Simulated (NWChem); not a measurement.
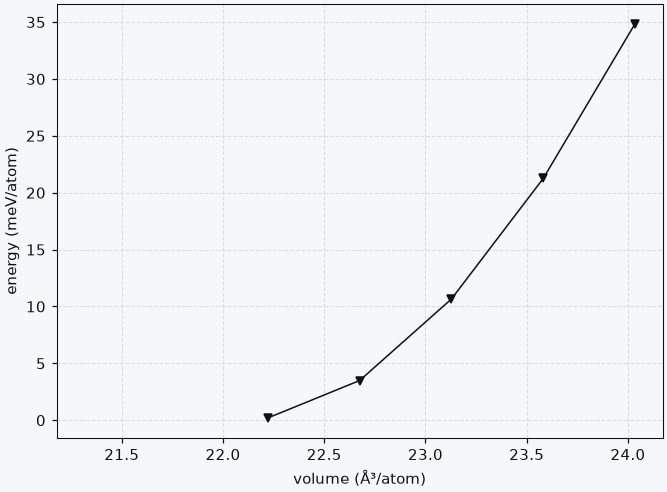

The plot gives the computed energy against volume for AlAs, space group F-43m (No. 216).

Cell as given: a = 4.003 Å, b = 4.003 Å, c = 4.003 Å, α = 60.00°, β = 60.00°, γ = 60.00°; 2 atoms.

How it was computed, with NWChem 7.3.0: plane-wave DFT, no spin polarisation; energies at scaled volumes of the given cell, shape and fractions fixed, counted from the fit's minimum, third-order Birch-Murnaghan fit. Level: LDA.

- k mesh: 4×4×4
- occupations: Fermi–Dirac
- smearing width: 0.05 eV
- potentials: HGH_LDA
- wave cutoff: 544.2 eV
- density cutoff: 1088 eV

The points at volume 21.31 Å³/atom and 21.77 Å³/atom are left out of the plot. What values does the calculation give there?

| volume (Å³/atom) | energy (meV/atom) |
| --- | --- |
| 21.31 | 6.72 |
| 21.77 | 1.12 |

Note: coarse k mesh.

The LDA equation of state behind this needed 2.4 min (wall time) on one thread of Intel Xeon 6975P-C (Granite Rapids). The command was `nwchem alas.nw > alas.out`. The host was shared, so the time is rough.
